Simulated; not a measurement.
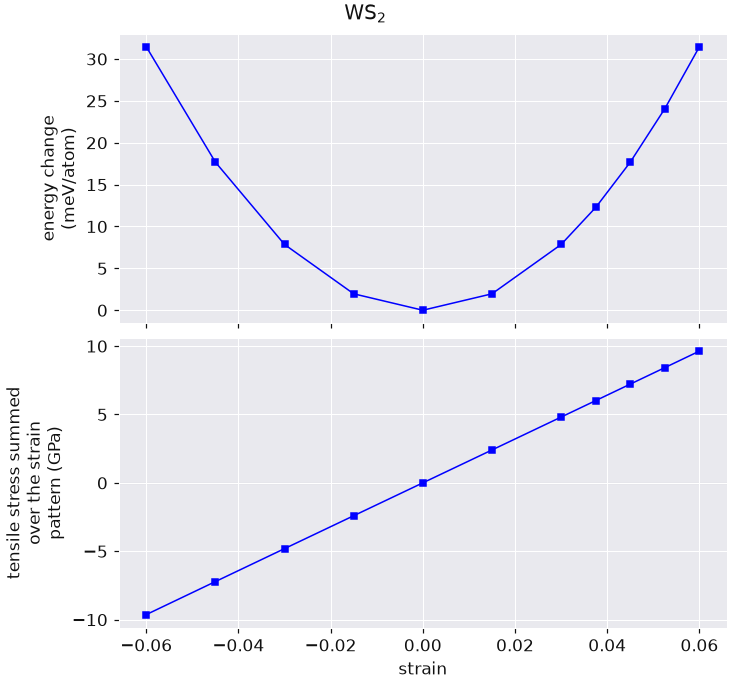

Energy change and tensile stress summed over the strain pattern against strain for WS₂, space group P6_3/mmc (No. 194).

The points at strain −0.045, −0.015, 0.03 and 0.06 follow from computed ones by symmetry.

The energy rises on both sides of the starting structure, which is therefore the lowest of these points. The energy change is 31.46 meV/atom at strain −0.0600 and 31.46 meV/atom at 0.0600; the lowest computed point is at strain 0.0000 (0.00 meV/atom), and no other minimum shows. The tensile stress summed over the strain pattern rises from −9.6 GPa at strain −0.0600 to 9.6 GPa at 0.0600, and changes sign near 0.000. The slope of stress against strain at the start, which at zero pressure is the clamped-ion constant C44, is 160 GPa.

How it was computed, with an electronic-structure code: homogeneous strain of a crystal along one Voigt pattern with engineering shear, fractional coordinates fixed, by plane-wave density functional theory with PAW datasets, free energies less that of the undisturbed cell; scalar-relativistic. Level: PBE with D3(BJ), no spin polarisation.

- wave cutoff: 420 eV
- k mesh: 12×12×4
- occupations: Gaussian
- smearing width: 0.05 eV
- k shift: (0, 0, 0) (mesh steps)
- start: relaxed
- strain pattern: (0, 0, 0, 1, 0, 0) (xx yy zz yz xz xy with engineering shear)

Starting cell:
```yaml
crystal:
  lattice:
    - [3.15421, 0.00000, 0.00000]
    - [-1.57710, 2.73162, 0.00000]
    - [0.00000, 0.00000, 12.13990]
  atoms:
    - { symbol: W, position: [0.33333, 0.66667, 0.25000] }
    - { symbol: W, position: [0.66667, 0.33333, 0.75000] }
    - { symbol: S, position: [0.33333, 0.66667, 0.62029] }
    - { symbol: S, position: [0.66667, 0.33333, 0.12029] }
    - { symbol: S, position: [0.33333, 0.66667, 0.87971] }
    - { symbol: S, position: [0.66667, 0.33333, 0.37971] }
```

Run times: 7 of the runs behind this (PBE+D3(BJ) single point; inputs of 6 atoms) took 11 to 38 s of wall time each (median 30 s), on one thread of Intel Xeon Platinum 8259CL (Skylake/Cascade Lake). Launch command: `dft run input.yaml --threads 1 --pin off --max-ram 2560MiB --backend cpu --events-out ev --progress --plain --runs-dir out`. The hosts were shared, so the times are rough. The program was a development build.
